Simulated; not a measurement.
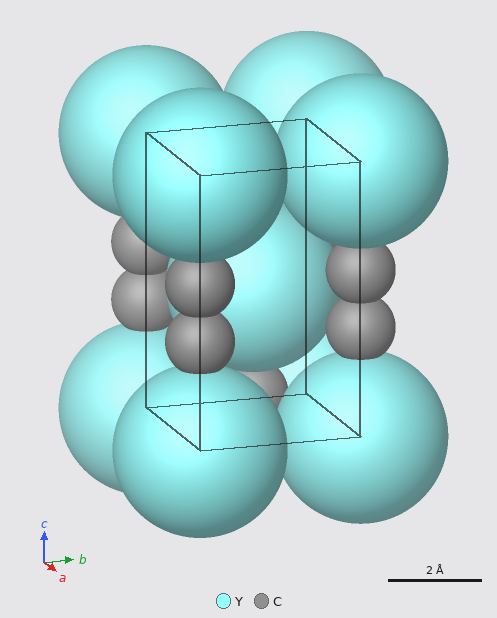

Space-filling drawing of the structure, looking slightly off an axis. The parallelepiped is the conventional unit cell.

The lattice constants are a = 3.67 Å, b = 3.67 Å, c = 6.19 Å, α = 90.00°, β = 90.00°, γ = 90.00°.

The composition is YC2.

**Lattice type?**

Body-centred tetragonal.

**Space group?**

I4/mmm (No. 139), with Y on 2a and C on 4e.

It goes back to a structure listed in the Materials Project. Earlier steps of the study may have refined or changed the cell and positions. It was the input of a calculation with the program.

Time and hardware: the PBE single point behind this (3 atoms in its input) took 2.2 s on one thread of Arm Neoverse V2, with a peak memory of 0.31 GiB. The host was shared, and the program was a development build.
